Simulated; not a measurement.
**Mending a single-point calculation on MoSe2**

System: MoSe2 (3 atoms in the cell).
Method of run A: DFT, PBE, dispersion d3bj, plane waves, PAW.

The structure derives from a Materials Project entry. Text and figures count atoms from 1; the logs count them from 0 in places.

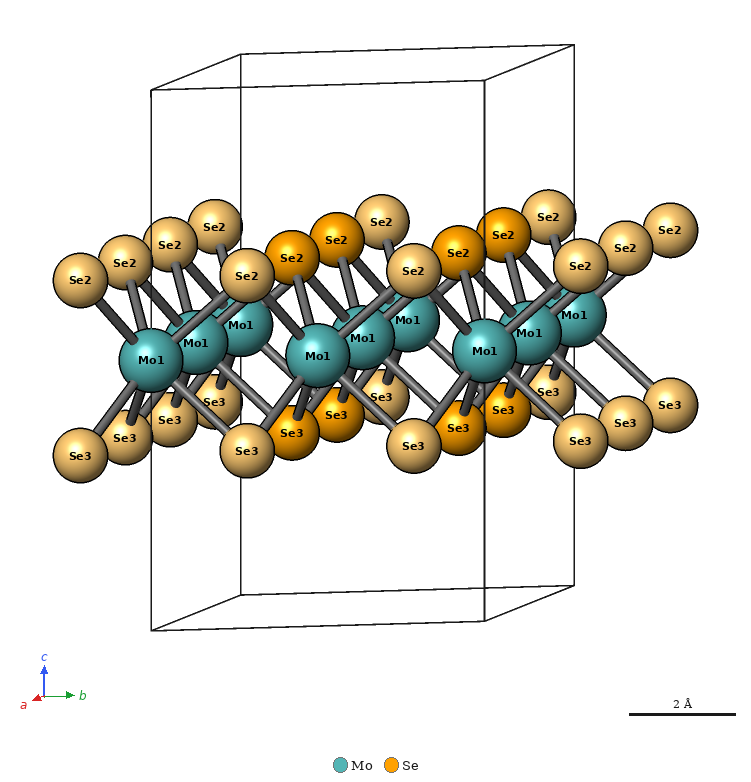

Fig. 1: The input geometry (ball-and-stick view of the 2 × 2 repeat of the cell, with the vacuum cut short, seen slightly off an axis; neighbours outside the cell are drawn fainter; atoms are numbered from 1 in the order of the input).

Input, run A:
```yaml
crystal:
  lattice:
    - [3.2828540775, 0.0, 0.0]
    - [-1.6414270388, 2.843035028, 0.0]
    - [0.0, 0.0, 17.5779173071]
  atoms:
    - { symbol: Mo, position: [0.0, 0.0, 0.0] }
    - { symbol: Se, position: [0.3333333333, 0.6666666667, 0.0952825273] }
    - { symbol: Se, position: [0.3333333333, 0.6666666667, 0.9047174727] }
basis:
  ecutwfc: 420
kpoints:
  mp_grid: { grid: [9, 9, 2] }
hamiltonian:
  xc: pbe
  dispersion: d3bj
scf:
  occupations: { method: gaussian, width: 0.05 }
  mixing: { algorithm: broyden, beta: 1.5, ndim: 1, preconditioner: none }
  max_iter: 60
output:
  forces: true
  eigenvalues: true
  stress: true
```

Command:
```bash
dft run input.yaml --threads 1 --pin off --max-ram 2560MiB --backend cpu --events-out ev --progress --plain --runs-dir out
```

Hardware: 1 thread of Intel Xeon @ 2.50GHz (Skylake/Cascade Lake), 64 GiB of memory available, shared host.

Output (run A):
```
Error: invalid value for `scf.mixing.beta`: must be finite and in (0, 1]; got 1.5
```

### What went wrong, and how is the input to be mended?

This input holds a deliberate fault: mixing far too strong (`scf.mixing`). Undamped mixing lets the charge slosh. The program refused the input: “invalid value for `scf.mixing.beta`: must be finite and in (0, 1]; got 1.5”

A run of the same system that converges differs from this input as follows (lines with − go, lines with + come):
```diff
-  mixing: { algorithm: broyden, beta: 1.5, ndim: 1, preconditioner: none }
-  max_iter: 60
```

Output, shortened to warnings, some set-up lines, iterations and results (run B):
```
Basis set: ecut = 420 eV, 3263 PW (Γ), exchange–correlation on 48×48×240 points (8 copies of the dense FFT grid, shifted against one another)
Symmetry: 12 space group operations
k-points: 24 of 162 (time reversal used)
Initial density: superposition of atomic densities (neutral atoms: chi_scale 0, normalization atom), corrected by the library's trained network
[...]
SCF iter   1: F=—  HF=-15897.253324 eV  |F-HF|=—  |Δ(HF+E_count)|=         —  Δρ=3.03e-3  dr2=4.85e-3  ethr=1.77e-3  ⟨swp⟩=8.6  Hψ=3181  notcnv=0
SCF iter   2: F=—  HF=-15897.259039 eV  |F-HF|=—  |Δ(HF+E_count)|=   5.71e-3  Δρ=1.97e-3  dr2=1.05e-2  ethr=1.05e-5  ⟨swp⟩=3.0  Hψ=1391  notcnv=0  defer=24
SCF iter   3: F=—  HF=-15897.260454 eV  |F-HF|=—  |Δ(HF+E_count)|=   1.42e-3  Δρ=1.85e-3  dr2=1.29e-2  ethr=1.05e-5  ⟨swp⟩=2.0  Hψ=916  notcnv=0  defer=24
SCF iter   4: F=—  HF=-15897.259469 eV  |F-HF|=—  |Δ(HF+E_count)|=   9.85e-4  Δρ=8.50e-4  dr2=3.98e-4  ethr=1.05e-5  ⟨swp⟩=2.0  Hψ=794  notcnv=0  defer=24
SCF iter   5: F=—  HF=-15897.260064 eV  |F-HF|=—  |Δ(HF+E_count)|=   5.95e-4  Δρ=8.55e-5  dr2=7.71e-6  ethr=8.65e-7  ⟨swp⟩=2.0  Hψ=861  notcnv=0
SCF iter   6: F=—  HF=-15897.260051 eV  |F-HF|=—  |Δ(HF+E_count)|=   1.27e-5  Δρ=3.18e-5  dr2=2.18e-6  ethr=1.68e-8  ⟨swp⟩=2.4  Hψ=1206  notcnv=0
SCF iter   7: F=—  HF=-15897.260051 eV  |F-HF|=—  |Δ(HF+E_count)|=   1.61e-7  Δρ=9.32e-6  dr2=1.71e-7  ethr=4.73e-9  ⟨swp⟩=2.0  Hψ=788  notcnv=0
SCF iter   8: F=-15897.260051 eV  HF=-15897.260051 eV  |F-HF|=8.00e-9  |Δ(HF+E_count)|=   2.77e-8  Δρ=2.46e-6  dr2=1.27e-8  ethr=2.17e-10  ⟨swp⟩=6.7  Hψ=2712  notcnv=0
SCF 1 converged in 8 iterations: F = -15897.260051 eV  dr2 = 1.27e-8
SCF converged after 8 iterations
Free energy (F): -15897.260051 eV
Harris-Foulkes:  -15897.260051 eV  (|F-HF|=8.00e-9)
Internal energy: -15897.260051 eV  (E = F + TS)
E sigma→0 (E₀):  -15897.260051 eV
Fermi energy:    1.896893 eV
--- Per-component energies (eV) ---
  E_band       = -1316.306012
  E_kinetic    = 679.426482
  E_local      = -35532.615988  (includes V_loc(G=0)·N_el)
  E_nonlocal   = -1047.979413
  E_hartree    = 17358.926982
  E_xc         = -392.750157
  E_vxc        = -426.508093  (∫ρ·V_xc dr)
  E_paw        = -7024.141561  (= ΣΔE_a)
  E_vpaw       = 293.523925  (= ΣTr[D̂ρ^β])
  E_aug_tail   = -0.001141  (compensation charges beyond the density's cutoff)
  E_ewald      = 10062.919133
  E_disp       = -1.044387  (pairwise vdW)
  E_smearing   = -0.000000  (= −TS)
  E_closure    = 0.000000  (closes the sum)
  Σ components = -15897.260051   (vs F -15897.260051, Δ=0.00e0)
--- Forces (eV/Å), atoms counted from 1 ---
  atom   1  Mo    -0.00000000     0.00000000     0.00000000
  atom   2  Se    -0.00000000     0.00000000    -0.00039969
  atom   3  Se    -0.00000000     0.00000000     0.00039969
  max |Σ_I F_I| component: 1.16e-17 eV/Å
--- Stress (GPa, compression-positive) ---
       -0.017485       0.000000      -0.000000
        0.000000      -0.017485      -0.000000
       -0.000000      -0.000000      -0.013938
  P = ⅓ Tr σ = -0.0163 GPa (-0.163 kbar)
```

The two runs side by side:

| quantity | run A | run B |
| --- | --- | --- |
| outcome | refused | converged |
| free energy per atom (eV) | – | −5299.0867 |
| gap on the mesh (eV) | – | 1.55 |
| pressure (GPa) | – | −0.02 |
| volume per atom (Å³) | – | 54.69 |
| largest force (eV/Å) | – | 0.000 |
| SCF iterations | – | 8 |
| irreducible k-points | – | 24 |
| plane waves at Γ | – | 3263 |
